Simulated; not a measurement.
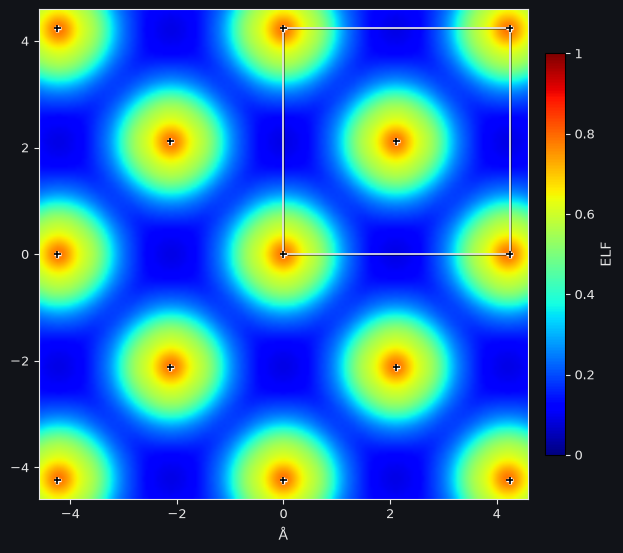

The ELF on a plane through atoms (crosses mark nuclei in the plane).

Method: DFT PBE, scalar-relativistic, plane waves, PAW.

Candidates:
A. Ti$_{3}$AlC, a = 4.18 Å, b = 4.18 Å, c = 4.18 Å, α = 90.00°, β = 90.00°, γ = 90.00°. Space group Pm-3m; a cell that goes back to a database of computed crystals (as listed there, or changed since), not necessarily the ambient phase; computed without spin polarisation.
B. CaF$_{2}$, a = 5.51 Å, b = 5.51 Å, c = 5.51 Å, α = 90.00°, β = 90.00°, γ = 90.00°. Space group Fm-3m.
C. Au, a = 4.24 Å, b = 4.24 Å, c = 4.24 Å, α = 90.00°, β = 90.00°, γ = 90.00°. Space group Fm-3m; a structure from a database of computed crystals, not necessarily the ambient phase; changed on purpose from its base cell (equal strain along all axes, cell held, atoms relaxed: +2.0 %); computed pressure about −7 GPa in this cell.

### Which candidate gave the map?

Candidate C: Au on the (001) plane of the conventional cell, which holds Au. Au–Au (3.00 Å): the ELF is about 0.20 at the midpoint (no localised pair shows between them).

Wall-clock times: PBE cell relaxation (3 atoms), 2.6 s on 4 threads of Arm Neoverse V1; PBE single point (2 runs, 2 to 5 atoms), 8.2 to 35 s each on one thread of Intel Xeon 6975P-C (Granite Rapids). This isn't a like-for-like benchmark. The hosts were shared, so the times are rough. The program was a development build.
